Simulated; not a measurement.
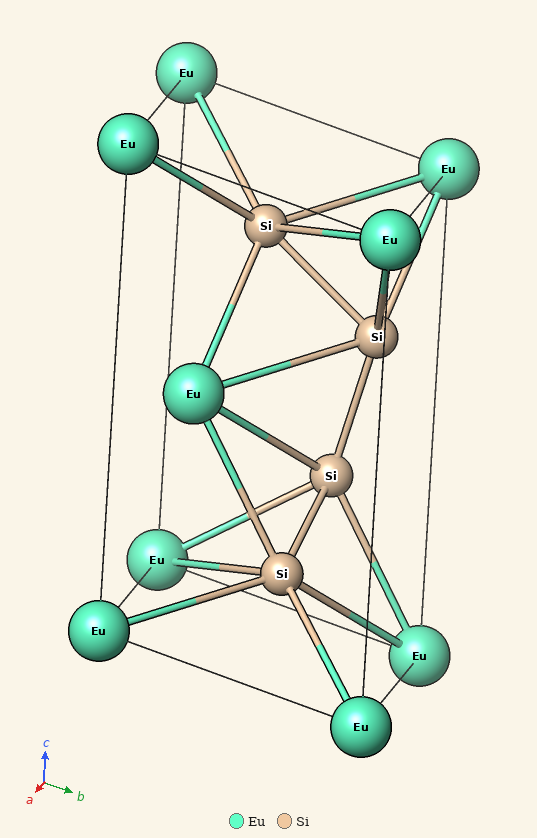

Ball-and-stick representation of a periodic structure, projected slightly off an axis. The cell (the run's own, in a reduced setting) is outlined; an atom on or near a face, edge or corner is repeated at each equivalent position.

```cif
data_structure
_symmetry_space_group_name_H-M 'P 1'
_symmetry_Int_Tables_number 1
_cell_length_a 4.3178
_cell_length_b 4.3178
_cell_length_c 7.4967
_cell_angle_alpha 106.737
_cell_angle_beta 106.737
_cell_angle_gamma 90.000
_cell_volume 127.65
loop_
_atom_site_label
_atom_site_type_symbol
_atom_site_fract_x
_atom_site_fract_y
_atom_site_fract_z
_atom_site_occupancy
Eu1 Eu 0.00000 0.00000 0.00000 1
Eu2 Eu 0.75000 0.25000 0.50000 1
Si1 Si 0.41400 0.41400 0.82800 1
Si2 Si 0.16400 0.66400 0.32800 1
Si3 Si 0.33600 0.83600 0.67200 1
Si4 Si 0.58600 0.58600 0.17200 1
```

Level of theory and settings: DFT, PAW plane waves, PBE, E_cut = 420 eV, k-points about 0.34 Å⁻¹ apart, Methfessel-Paxton smearing of 0.2 eV, collinear spins.

How large are the site moments, and how do they order?

In the lowest state found: antiferromagnetic (within this cell). Site moments: 1 Eu +6.7 μB and 1 Eu −6.7 μB. The net spin moment of the whole cell is 0.0 μB.

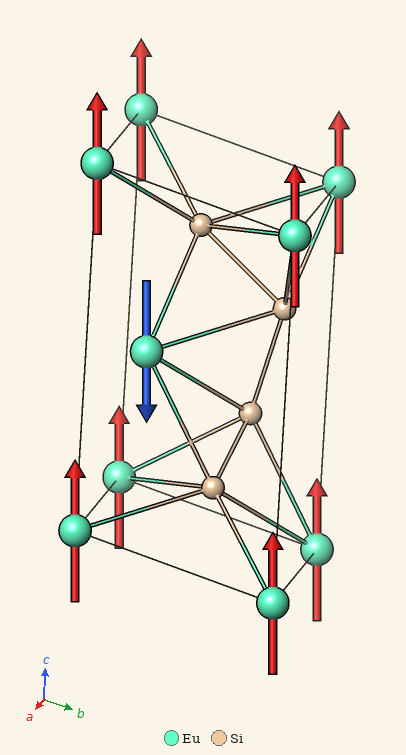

Arrows are the site magnetic moments above 0.25 μB (those induced on non-metal atoms are left out); longer means larger, and red and blue are up and down (without spin-orbit coupling the axis itself is arbitrary).

Provenance: a structure as deposited in the Crystallography Open Database, scaled to 101.0 % of the listed volume; not relaxed. The program was used for an electronic-structure calculation on it.

Cost: the run behind this (6 atoms in its input) took 3.7 min (wall time) on one thread (processor not recorded). The program was a development build.
